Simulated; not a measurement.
## Geometry relaxation of C (part 2 of 2)

C (slab, 6 atoms in the cell); DFT LDA, scalar-relativistic, plane waves, PAW, no spin polarisation; cutoff 420 eV, 18×18×1 k-mesh, Gaussian smearing of 0.1 eV. The structure derives from a Materials Project entry.

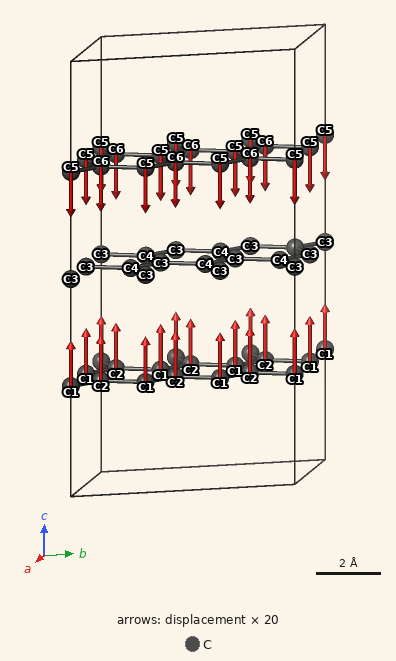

Figure 1. The starting structure with the displacements (without the part carried along by the change of the cell) as red arrows, magnified 20 times (ball-and-stick view of the 2 × 3 repeat of the cell, with the vacuum cut short, seen slightly off an axis). The energy falls by 4.9 meV per atom in 5 geometry steps. The largest force component goes from 0.0085 to under 0.0001 eV/Å. The largest moves relative to the cell, 0.072 Å, are those of C1, C2, C5 and C6. In the plane the drawn cell goes a 4.930 → 4.890 Å (−0.8 %), b 7.396 → 7.335 Å (−0.8 %). Among the contacts that change: C1–C2 1.423 → 1.412 Å. The energy change given includes the shifts at the re-selections in mid-walk, which come without any move. A last SCF at the same geometry on a re-selected plane-wave basis shifts the energy by +0.0 meV per atom. (Atoms are counted from 1 in the order of the input.)

```
basis re-selected at this cell: Δ(F+E_penalty+E_count) = +3.768e-5 eV, ΔP = -0.001 N/m vs the last step (what re-selecting the basis moved, of the pressure what is left beyond the Pulay correction that the steps carried, after the strain that the cell walked since its last selection, with what the two solves' SCF thresholds leave and, on support functions, any second-order correction that the steps lacked; it is no measure of the basis error at this ecutwfc). This SCF's stress stands 6.66e-3 N/m from its target on what of the cell is left free (relax.cell.stress_2d_tol is 2.00e-2 N/m) and its largest allowed force component is 8.06e-5 eV/Å (relax.f_tol is 5.00e-3 eV/Å): within both
WARN: The output density's exchange-correlation potential varies sharply where the density is thin. Do not read a vacuum level from v_tot or v_xc, or from such a field of the output density. On a cell that repeats whose density bears no net charge and no dipole along the vacuum's axis use v_es (v_loc + v_h of the components); under efield.dipole_correction with no amplitude use v_es + v_field, which holds any external_charges[].barrier, or the levels of the report's work_function block, which leave it out; under a non-zero efield.amplitude the vacuum is tilted and has no level; on a cell that repeats and bears such a dipole with no correction it is tilted too, and efield.dipole_correction with no amplitude gives each side of its ramp a level where efield: is served; in a cell that repeats whose density bears a net charge (total_charge, or a fill off its count) it is curved and has none; of a slab under crystal.periodic whose density bears no net charge use v_es, which has a level on each side, short of where the two are joined; of another it falls or rises all the way out and has none; of a slab beside external_charges read slab_vacuum_level instead, which it has where they leave it neutral. The grid or the basis barely resolves most such structure, and the values can differ between equally converged runs; as a rule a tighter scf.convergence.dr2_threshold does not remove it. Where the density itself ripples (under the LDA too) a higher basis.ecutwfc lessens it. The files hold the spikes' plane waves up to the density's cutoff. Files: v_tot_of_output_density and the like, and their columns of v_z.tsv (output.write_potential); v_xc_of_output_density and the like, and their columns of v_comp_z.tsv (output.write_potential_components). Measured: with its Gaussian average of σ = 0.25 Å subtracted twice, the exchange-correlation potential is over 0.1 eV at 22 of the grid points where the equally averaged density (valence and model cores) is under 1e-3 e/Å³, and 0.172 eV at the most among them, at an averaged density of 1.8e-5 e/Å³. The input density's (outcome.potential() and, of a run that writes arrays, v_tot and v_xc) is over 0.1 eV, so measured, at 22 points of its own thin density, 0.172 eV at the most. See output.write_potential in the manual, Limitations
SCF converged after 5 iterations
Free energy (F): -1457.850584 eV
Harris-Foulkes:  -1457.850584 eV  (|F-HF|=7.05e-12)
Internal energy: -1457.849204 eV  (E = F + TS)
E sigma→0 (E₀):  -1457.849894 eV
Entropy (-TS):   -0.001380 eV (-0.230 meV/atom)
Fermi energy:    -4.520706 eV
--- Per-component energies (eV) ---
  E_band       = -327.663481
  E_kinetic    = 549.206623
  E_local      = -68466.965498  (includes V_loc(G=0)·N_el)
  E_nonlocal   = 171.444969
  E_hartree    = 33910.353400
  E_xc         = -285.938267
  E_vxc        = -355.533527  (∫ρ·V_xc dr)
  E_paw        = -551.786594  (= ΣΔE_a)
  E_vpaw       = -46.522997  (= ΣTr[D̂ρ^β])
  E_aug_tail   = 0.000056  (compensation charges beyond the density's cutoff)
  E_ewald      = 33215.459113
  E_core_change = 0.376995  (= ΣΔE_core)
  E_smearing   = -0.001380  (= −TS)
  E_closure    = -0.000000  (closes the sum)
  Σ components = -1457.850584   (vs F -1457.850584, Δ=0.00e0)
--- Forces (eV/Å), atoms counted from 1 ---
  atom   1  C      0.00000000    -0.00000000     0.00008063
  atom   2  C     -0.00000000     0.00000000    -0.00007282
  atom   3  C      0.00000000     0.00000000     0.00000000
  atom   4  C      0.00000000    -0.00000000    -0.00000000
  atom   5  C      0.00000000    -0.00000000    -0.00008063
  atom   6  C     -0.00000000     0.00000000     0.00007282
  max |Σ_I F_I| component: 1.48e-16 eV/Å
--- 2D stress c σ (N/m, compression-positive) ---
        0.006664       0.000000      -0.000000
        0.000000       0.006664      -0.000000
       -0.000000      -0.000000       0.000000
  P = ½ c Tr σ = 0.0067 N/m
--- Band table (eV; the first three rows and the last of 37) ---
  k-point 0: bands = ["-24.1153", "-24.0004", "-23.8716", "-13.0421", "-12.3338", "-11.5334", "-7.5146", "-7.5146", "-7.5113", "-7.5113", "-7.4945", "-7.4945", "-0.9925 (-0.9926°)", "-0.7092 (-0.7095°)", "0.2276", "0.3445", "0.8572", "1.4410"]
  k-point 1: bands = ["-24.0412", "-23.9269", "-23.7986", "-12.9510", "-12.2446", "-11.4467", "-7.8098", "-7.8046", "-7.7854", "-7.6767", "-7.6722", "-7.6538", "-0.8948 (-0.8949°)", "-0.6094 (-0.6098°)", "0.3289", "0.4473", "0.9531", "1.5422"]
  k-point 2: bands = ["-23.8192", "-23.7066", "-23.5800", "-12.6786", "-11.9778", "-11.1872", "-8.6242", "-8.6134", "-8.5882", "-8.1063", "-8.0991", "-8.0777", "-0.6017 (-0.6017°)", "-0.3103 (-0.3107°)", "0.6324", "0.7556", "1.2411", "1.8458"]
  k-point 36: bands = ["-17.0282", "-16.9585", "-16.9561", "-16.9544", "-16.9425", "-16.8770", "-15.2760", "-15.2726", "-15.2609", "-5.0183", "-4.5316", "-4.5267", "-4.5183", "-4.5061", "-3.9819", "5.5885", "5.7576", "6.1268"]
  ° read free of the cell's end (the report's vacuum.weakly_bound_levels)
--- Relaxed structure (6 steps of the walk, 6 accepted, 2 SCFs on fresh bases) ---
  F+E_penalty+E_count = -1457.85058389 eV   max|allowed force component| = 8.063e-5 eV/Å   (the final SCF, on the basis selected at the relaxed cell)
  cell:  # Å, volume = 204.4093 Å³
    - [2.444840628676357, 2.1374282190954856e-34, 5.346896999938836e-82]
    - [-1.2224203143381784, 2.117294092638043, 5.990472087989492e-82]
    - [8.564938004251927e-81, 1.602530252569477e-80, 39.4883459114]
  atoms:
    - { symbol: C, position: [-1.9047846964843706e-17, -1.2335811384544523e-17, 0.4159548083691] }
    - { symbol: C, position: [0.6666666666666667, 0.33333333333333337, 0.4159412859178038] }
    - { symbol: C, position: [-1.8503717079240003e-17, -1.233581138454435e-17, 0.5] }
    - { symbol: C, position: [0.33333333333333337, 0.6666666666666669, 0.5] }
    - { symbol: C, position: [-1.7959587193636457e-17, -1.2335811384544504e-17, 0.5840451916309001] }
    - { symbol: C, position: [0.6666666666666667, 0.33333333333333337, 0.5840587140821961] }
```

**Trajectory as extended XYZ (Å, eV, eV/Å), 8 frames, from step=1 to step=8**
```
6
Lattice="2.4652 0.0000 0.0000 -1.2326 2.1349 0.0000 0.0000 0.0000 39.4883" Properties=species:S:1:pos:R:3:forces:R:3 step=1 energy=-1457.82102
C     0.0000    0.0000   16.3529    0.0000   0.0000   0.0085
C     1.2326    0.7116   16.3524    0.0000   0.0000   0.0071
C     0.0000    0.0000   19.7442    0.0000   0.0000   0.0000
C     0.0000    1.4233   19.7442    0.0000   0.0000   0.0000
C     0.0000    0.0000   23.1355    0.0000   0.0000  -0.0085
C     1.2326    0.7116   23.1359    0.0000   0.0000  -0.0071
6
Lattice="2.4516 0.0000 0.0000 -1.2258 2.1232 0.0000 0.0000 0.0000 39.4883" Properties=species:S:1:pos:R:3:forces:R:3 step=2 energy=-1457.84964
C     0.0000    0.0000   16.4313    0.0000   0.0000  -0.0003
C     1.2258    0.7077   16.4308    0.0000   0.0000  -0.0020
C     0.0000    0.0000   19.7442    0.0000   0.0000   0.0000
C     0.0000    1.4155   19.7442    0.0000   0.0000   0.0000
C     0.0000    0.0000   23.0570    0.0000   0.0000   0.0003
C     1.2258    0.7077   23.0575    0.0000   0.0000   0.0020
6
Lattice="2.4447 0.0000 0.0000 -1.2224 2.1172 0.0000 0.0000 0.0000 39.4883" Properties=species:S:1:pos:R:3:forces:R:3 step=3 energy=-1457.85392
C     0.0000    0.0000   16.4147    0.0000   0.0000  -0.0001
C     1.2224    0.7057   16.4141    0.0000   0.0000   0.0031
C     0.0000    0.0000   19.7442    0.0000   0.0000   0.0000
C     0.0000    1.4114   19.7442    0.0000   0.0000   0.0000
C     0.0000    0.0000   23.0736    0.0000   0.0000   0.0001
C     1.2224    0.7057   23.0742    0.0000   0.0000  -0.0031
6
Lattice="2.4451 0.0000 0.0000 -1.2225 2.1175 0.0000 0.0000 0.0000 39.4883" Properties=species:S:1:pos:R:3:forces:R:3 step=4 energy=-1457.85389
C     0.0000    0.0000   16.4203    0.0000   0.0000   0.0007
C     1.2225    0.7058   16.4198    0.0000   0.0000   0.0006
C     0.0000    0.0000   19.7442    0.0000   0.0000   0.0000
C     0.0000    1.4117   19.7442    0.0000   0.0000   0.0000
C     0.0000    0.0000   23.0680    0.0000   0.0000  -0.0007
C     1.2225    0.7058   23.0685    0.0000   0.0000  -0.0006
6
Lattice="2.4450 0.0000 0.0000 -1.2225 2.1175 0.0000 0.0000 0.0000 39.4883" Properties=species:S:1:pos:R:3:forces:R:3 step=5 energy=-1457.85390
C     0.0000    0.0000   16.4255    0.0000   0.0000  -0.0002
C     1.2225    0.7058   16.4250    0.0000   0.0000   0.0000
C     0.0000    0.0000   19.7442    0.0000   0.0000   0.0000
C     0.0000    1.4116   19.7442    0.0000   0.0000   0.0000
C     0.0000    0.0000   23.0628    0.0000   0.0000   0.0002
C     1.2225    0.7058   23.0634    0.0000   0.0000   0.0000
6
Lattice="2.4450 0.0000 0.0000 -1.2225 2.1175 0.0000 0.0000 0.0000 39.4883" Properties=species:S:1:pos:R:3:forces:R:3 step=6 energy=-1457.85058
C     0.0000    0.0000   16.4255    0.0000   0.0000  -0.0001
C     1.2225    0.7058   16.4250    0.0000   0.0000   0.0001
C     0.0000    0.0000   19.7442    0.0000   0.0000   0.0000
C     0.0000    1.4116   19.7442    0.0000   0.0000   0.0000
C     0.0000    0.0000   23.0628    0.0000   0.0000   0.0001
C     1.2225    0.7058   23.0634    0.0000   0.0000  -0.0001
6
Lattice="2.4448 0.0000 0.0000 -1.2224 2.1173 0.0000 0.0000 0.0000 39.4883" Properties=species:S:1:pos:R:3:forces:R:3 step=7 energy=-1457.85062
C     0.0000    0.0000   16.4254    0.0000   0.0000   0.0001
C     1.2224    0.7058   16.4248    0.0000   0.0000  -0.0001
C     0.0000    0.0000   19.7442    0.0000   0.0000   0.0000
C     0.0000    1.4115   19.7442    0.0000   0.0000   0.0000
C     0.0000    0.0000   23.0630    0.0000   0.0000  -0.0001
C     1.2224    0.7058   23.0635    0.0000   0.0000   0.0001
6
Lattice="2.4448 0.0000 0.0000 -1.2224 2.1173 0.0000 0.0000 0.0000 39.4883" Properties=species:S:1:pos:R:3:forces:R:3 step=8 energy=-1457.85058
C     0.0000    0.0000   16.4254    0.0000   0.0000   0.0001
C     1.2224    0.7058   16.4248    0.0000   0.0000  -0.0001
C     0.0000    0.0000   19.7442    0.0000   0.0000   0.0000
C     0.0000    1.4115   19.7442    0.0000   0.0000   0.0000
C     0.0000    0.0000   23.0630    0.0000   0.0000  -0.0001
C     1.2224    0.7058   23.0635    0.0000   0.0000   0.0001
```

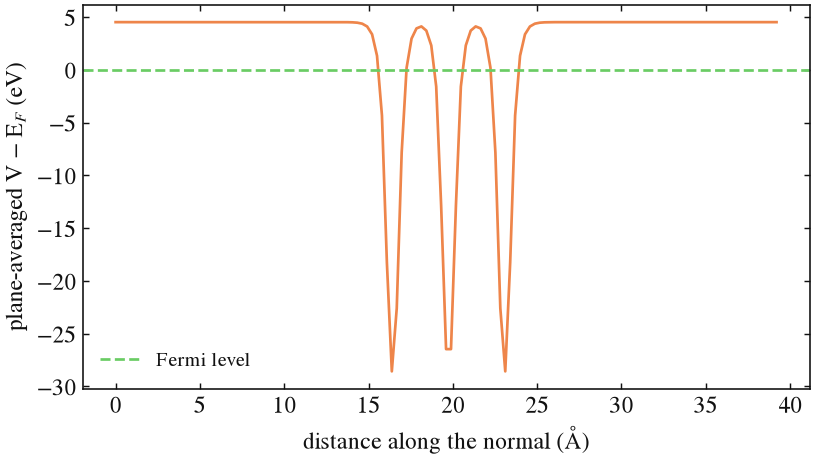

Figure 2. Plane average of the electrostatic potential energy of an electron across the cell, from the Fermi level. The vacuum level lies 4.52 eV above the Fermi level.

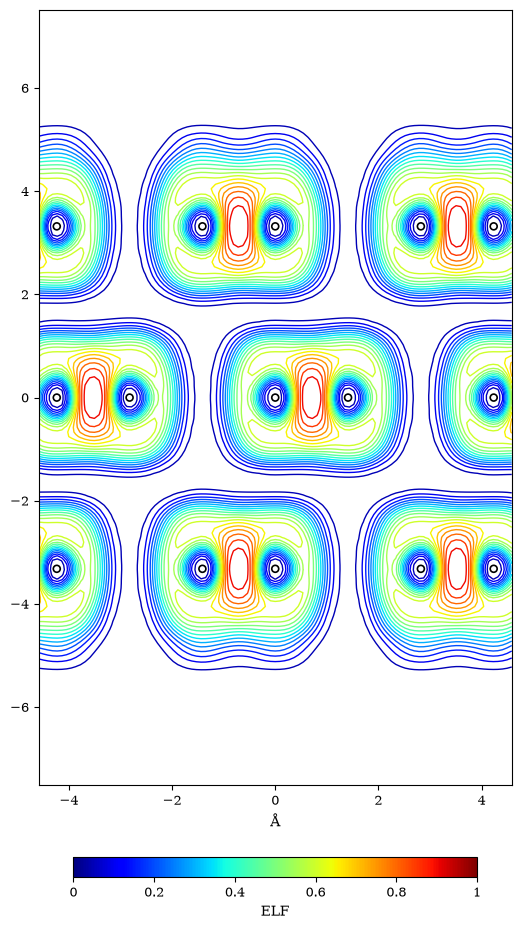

Figure 3. ELF on the (110) plane of the calculation cell, a cut from vacuum to vacuum. Circles mark the nuclei in the plane (C). The plane passes through C nuclei. C–C (1.41 Å): the ELF peaks at about 0.95 between the atoms (localised, shared-pair bonding). The fields are those of the smooth PAW valence density.

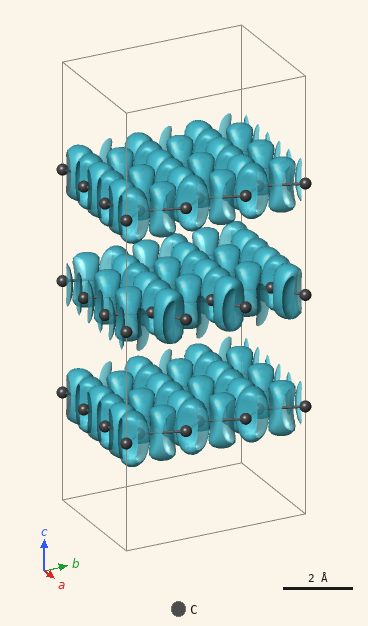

Figure 4. Isosurface of the electron localisation function at 0.7 (cyan), seen slightly off an axis. Only the valence region is drawn (cores and ρ < 0.01 e/Å³ removed). Sticks mark near contacts. Counts are for one cell; the picture repeats the cell along the surface.  Values along some short contacts: C–C (1.41 Å): the ELF peaks at about 0.95 between the atoms (a covalent bond).

The run was set up as follows.

**Input file**
```yaml
crystal:
  lattice:
    - [2.4651680862, 0.0, 0.0]
    - [-1.2325840431, 2.1348981873, 0.0]
    - [0.0, 0.0, 39.4883459114]
  atoms:
    - { symbol: C, position: [0.0, 0.0, 0.414119026] }
    - { symbol: C, position: [0.6666666667, 0.3333333333, 0.4141082051] }
    - { symbol: C, position: [0.0, 0.0, 0.5] }
    - { symbol: C, position: [0.3333333333, 0.6666666667, 0.5] }
    - { symbol: C, position: [0.0, 0.0, 0.585880974] }
    - { symbol: C, position: [0.6666666667, 0.3333333333, 0.5858917949] }
  periodic: [true, true, false]
basis:
  ecutwfc: 420
kpoints:
  mp_grid: { grid: [18, 18, 1] }
hamiltonian:
  xc: lda
scf:
  occupations: { method: gaussian, width: 0.1 }
output:
  forces: true
  stress: true
  eigenvalues: true
  write_density: true
  write_potential: true
  elf: true
  volumetric_format: npy
relax:
  adjacent_minimum: "off"
  f_tol: 0.005
  max_steps: 50
  cell: { stress_2d_tol: 0.02 }
```

Launched with:
```bash
dft run input.yaml --threads 1 --pin off --max-ram 2560MiB --backend cpu --events-out ev --progress --plain --runs-dir out
```

**Results in brief**

| quantity | value |
| --- | --- |
| outcome | converged |
| electrons treated | 24 |
| free energy | −1457.8506 eV |
| vacuum level above the Fermi level, top face | 4.52 eV |
| vacuum level above the Fermi level, bottom face | 4.52 eV |
| Fermi energy | −4.521 eV |
| gap on the k-point mesh | 0.008 eV |
| final volume | 204.41 Å³ |
| vacuum level above the Fermi level (upper face) | 4.52 eV |
| largest force (length of the vector) at the end | under 0.001 eV/Å |
| hardware | 1 thread of Intel Xeon (Granite Rapids), 192 GiB of memory available, shared host |
| wall time | 74 s |
| peak memory | 0.45 GiB |

Warnings of the run: the exchange-correlation potential is rough where the density is thin.
